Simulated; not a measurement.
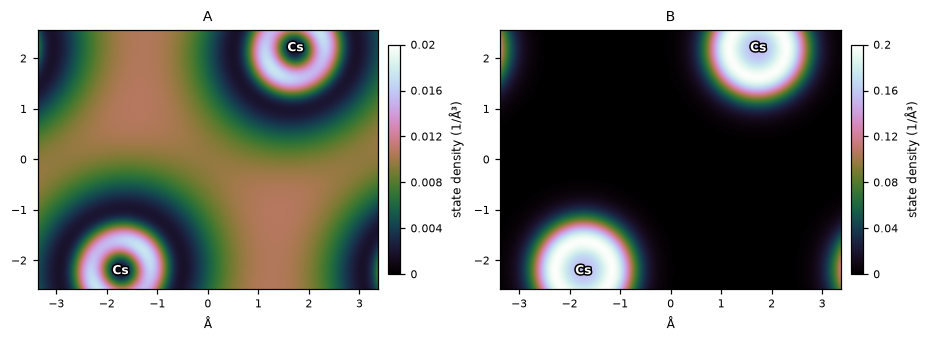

Cs: densities of the states in two energy windows, on the (010) plane of the conventional cell.

Space group C2/m. This isn't the usual form at ambient conditions. The cell comes from a database of computed structures, not from a measurement.

Level of theory: DFT r2SCAN, scalar-relativistic, plane waves, PAW.

Core electrons are frozen (PAW), so the fields are smoothed inside the atomic spheres.

Q: Match the panels to the energy ranges (zero at the Fermi level): −24.87 to −24.79 eV and −1.2 to 0.0 eV.

A: Panel A: −1.2 to 0.0 eV, the filled states just under the Fermi level, mainly Cs 6s (over 95 %).
Panel B: −24.87 to −24.79 eV, a separate group of bands (semicore or deep states), mainly Cs 5s (over 95 %).
The characters are Löwdin shares on a minimal set of atomic orbitals.

Run times: of two timed runs behind this, the shorter needed 20 s of wall time and the longer 32 s, on one thread of Intel Xeon Platinum 8259CL (Skylake/Cascade Lake). The hosts were shared with other jobs. The program was a development build.
